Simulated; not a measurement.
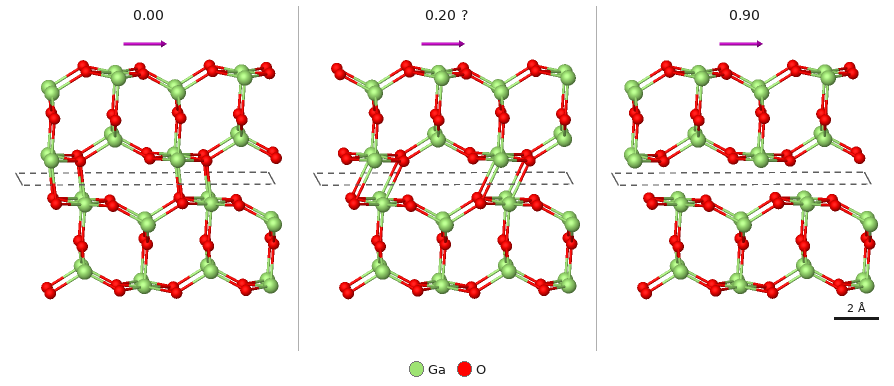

A scan of solid Ga2O3 (C2/m): the crystal above a cut along the (1 0 0) plane of the conventional cell (between a plane of Ga/O below and one of Ga/O above, 1.83 Å apart) is slid rigidly by fractions of an in-plane lattice vector 5.81 Å long (a generalised stacking fault). One cut stands in each cell, which starts 11.9 Å high; nothing is relaxed, and the dashed outline marks the cut, the arrow on top the direction of slip. The picture is a ball-and-stick view of the layers on both sides of the cut, seen from the side, nearly along the cut plane.

Theory: DFT r2SCAN, scalar-relativistic, plane waves, PAW. Set-up: plane-wave cutoff 500 eV; k-point mesh 4 × 7 × 2; occupations gaussian; smearing width 0.05 eV; no spin polarisation. Energies (free energies at the smearing named) are counted from the relaxed crystal.

| slip (fraction of the lattice vector) | γ (mJ/m²) |
| --- | --- |
| 0.00 | 0 |
| 0.10 | 842 |
| 0.20 | ? |
| 0.30 | 2906 |
| 0.40 | 1719 |
| 0.50 | 776 |
| 0.60 | 1230 |
| 0.70 | 2388 |
| 0.80 | 2337 |
| 0.90 | 850 |

### Estimate the missing energy from the other rows, and compare with the calculation.

A straight line between the two neighbours gives 1874 mJ/m². A cubic through the four nearest rows (0.00, 0.10, 0.30, 0.40) gives, with Lagrange weights, (−0.1667)(0) + (0.6667)(842) + (0.6667)(2906) + (−0.1667)(1719) = 2212 mJ/m². The calculation gives 2487 mJ/m², so the cubic is 275 mJ/m² too low and the straight line 613 mJ/m² too low, as the curve bends downwards here.

The whole profile:

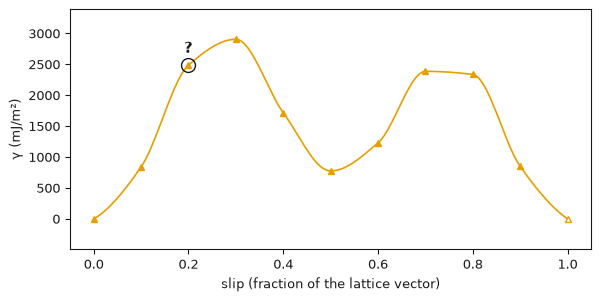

Run times: 10 of the runs behind this (r2SCAN single point; inputs of 20 atoms) needed 16 to 26 s of wall time each (median 20 s), on 2 threads of Intel Xeon 6975P-C (Granite Rapids). Launch command: `dft run input.yaml --threads 2 --pin off --max-ram 5120MiB --backend cpu --events-out ev --progress --plain --runs-dir out`. The hosts were shared with other jobs. The program was a development build.
